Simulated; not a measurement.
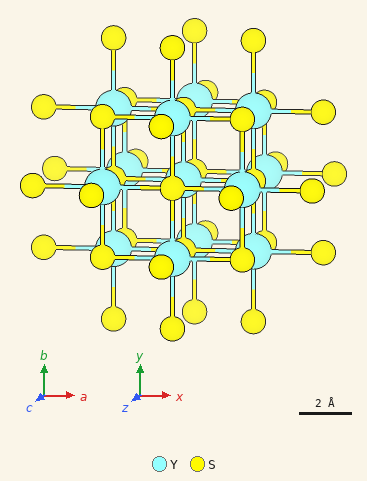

A scan of crystalline YS (Fm-3m): the cell is strained equally along x and y and separately along z, with the atoms kept at their fractional coordinates. x, y and z are the Cartesian axes of the input. The picture shows the reference cell. The picture is a ball-and-stick view of the conventional cell (4 times the calculation's cell), seen along the c axis, with a slight tilt. Lengths and directions refer to the drawn axes.

Method: DFT r2SCAN, scalar-relativistic, plane waves, PAW. Settings: plane-wave cutoff 500 eV; k-point mesh 16 × 16 × 16; occupations gaussian; smearing width 0.15 eV; no spin polarisation. Energies (free energies at the smearing named) are counted from the cell as listed in its source, which wasn't relaxed.

```xyz
2
Lattice="0.0000 2.7437 2.7437 2.7437 0.0000 2.7437 2.7437 2.7437 0.0000" Properties=species:S:1:pos:R:3 pbc="T T T"
Y     2.7437    2.7436    2.7436
S     0.0000    0.0000    0.0000
```

Question: Give the energy at each point on a grid with rows −0.030, −0.015, 0.000, 0.015, 0.030 and columns −0.030, −0.015, 0.000, 0.015, 0.030 (strain along x and y; strain along z).

Answer: Rows: strain along x and y; columns: strain along z; values in meV/atom.

|  | −0.030 | −0.015 | 0.000 | 0.015 | 0.030 |
| --- | --- | --- | --- | --- | --- |
| −0.030 | 87.4 | 66.7 | 55.2 | 51.5 | 54.3 |
| −0.015 | 46.7 | 27.5 | 17.5 | 15.4 | 19.7 |
| 0.000 | 25.9 | 8.4 | 0.0 | −0.6 | 5.3 |
| 0.015 | 22.2 | 6.3 | −0.4 | 0.6 | 8.1 |
| 0.030 | 32.9 | 18.6 | 13.6 | 16.3 | 25.4 |

In pairs of (strain along x and y; strain along z): the lowest computed point lies at (0.000, 0.015) (−0.6 meV/atom), the highest at (−0.030, −0.030) (87.4 meV/atom). The valley is tilted: raising the in-plane strain is made harder by raising the strain along z (cross term 0.15 of the geometric mean of the two curvatures). Over the ranges scanned the energy rises more along the first axis, the in-plane strain. The pressure runs from −5.8 GPa at (0.030, 0.030) to 14.3 GPa at (−0.030, −0.030).

Cost: 25 of the runs behind this (r2SCAN single point; inputs of 2 atoms) took 9.2 to 30 s of wall time each (median 22 s), on one thread of Arm Neoverse V1. Launch command: `dft run input.yaml --threads 1 --pin off --max-ram 2560MiB --backend cpu --events-out ev --progress --plain --runs-dir out`. The hosts were shared, and the program was a development build.
